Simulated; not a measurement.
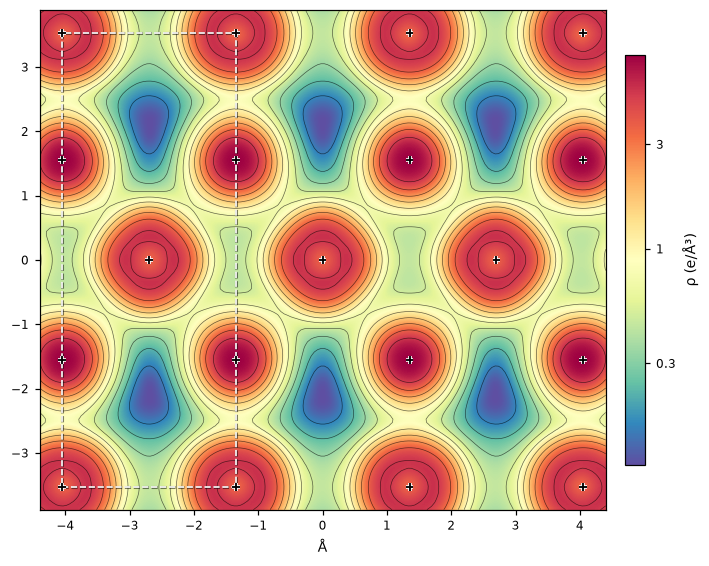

The valence pseudo-density on a plane through atoms (crosses mark nuclei in the plane).

Method: DFT PBE, scalar-relativistic, plane waves, PAW.

Candidates:
A. BN, a = 2.51 Å, b = 2.51 Å, c = 8.34 Å, α = 90.00°, β = 90.00°, γ = 120.00°. Space group P6₃/mmc; a structure from a database of computed crystals, not necessarily the ambient phase.
B. WO2, a = 5.00 Å, b = 5.00 Å, c = 2.70 Å, α = 90.00°, β = 90.00°, γ = 90.00°. Space group P4₂/mnm.

> Which candidate gave the map?

Candidate B: WO2 on the (11̄0) plane of the conventional cell, which holds W and O. W–O (1.98 Å): ρ at the midpoint is about 0.88 e/Å³. W–W (2.70 Å): the density is about 0.45 e/Å³ at the midpoint.

Time and hardware: of two timed runs behind this (PBE cell relaxation; inputs of 4 to 6 atoms), the shorter took 1.4 s of wall time and the longer 89 s, on 1 to 4 threads of Arm Neoverse V1. The hosts were shared, and the program was a development build.
